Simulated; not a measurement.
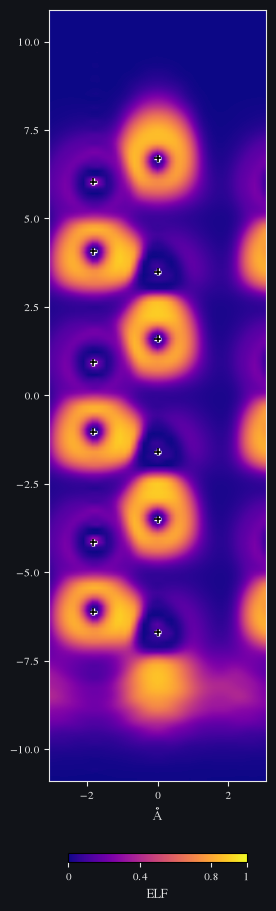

The ELF on a plane through atoms (crosses mark nuclei in the plane).

Level of theory: DFT PBEsol, scalar-relativistic, plane waves, PAW.

Candidates:
A. AlGaN2 (slab), a = 3.15 Å, b = 3.15 Å, c = 28.39 Å, α = 90.00°, β = 90.00°, γ = 120.00°. Not relaxed (largest force component 1.9 eV/Å).
B. CoO, a = 2.92 Å, b = 2.92 Å, c = 7.80 Å, α = 90.00°, β = 90.00°, γ = 120.00°. Space group R-3m; a structure from a database of computed crystals, not necessarily the ambient phase; computed pressure about −10 GPa in this cell; spin-polarised.

Which system is this?

Answer. Candidate A: AlGaN2 on the (110) plane of the calculation cell, a cut from vacuum to vacuum, which holds Al, N and Ga. Al–N (1.90 Å): the ELF peaks at about 0.90 between the atoms. Ga–N (1.93 Å): the ELF peaks at about 0.85 in the valence shell of N, 0.7 Å from its nucleus, and is about 0.50 at the midpoint.

Of two timed runs behind this (PBEsol single point; inputs of 2 to 12 atoms), the shorter needed 27 s of wall time and the longer 78 s, on one thread of AMD EPYC 7R43 (Zen 3). The hosts were shared, so the times are rough. The program was a development build.
